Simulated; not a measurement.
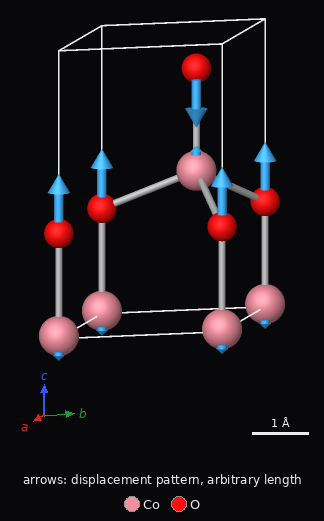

Normal modes of solid CoO, space group P6₃mc (No. 186), at the zone centre. The optical levels lie at 42 (×2), 174, 328 (×2), 396 (×2), 446, 508 cm⁻¹. One mode is drawn. The blue arrows are the displacements of the atoms (eigenvector over the root of the mass), of arbitrary overall length and sign. A ball-and-stick model of the cell of the calculation, seen slightly off an axis.

The calculation used an electronic-structure code, DFT PBEsol, scalar-relativistic, plane waves, PAW. Settings: plane-wave cutoff 420 eV; k-point mesh 18 × 18 × 10; occupations gaussian; smearing width 0.15 eV; collinear spin.

### Which of these frequencies is the drawn mode's?

The level at 508 cm⁻¹. This is the B₁ mode, the highest optical level, silent by symmetry (neither infrared- nor Raman-active). All motion is along c; atoms of one kind move against one another, with no net shift of any sublattice; it stretches short Co–O bonds (1.87 Å); the kinetic energy is shared as O 88 %, Co 12 %.

Time and hardware: the PBEsol phonon run behind this took 7.4 min (wall time) on 2 threads of Intel Xeon 6975P-C (Granite Rapids), with a peak memory of 2.1 GiB. The host was shared, so the time is rough. The program was a development build.
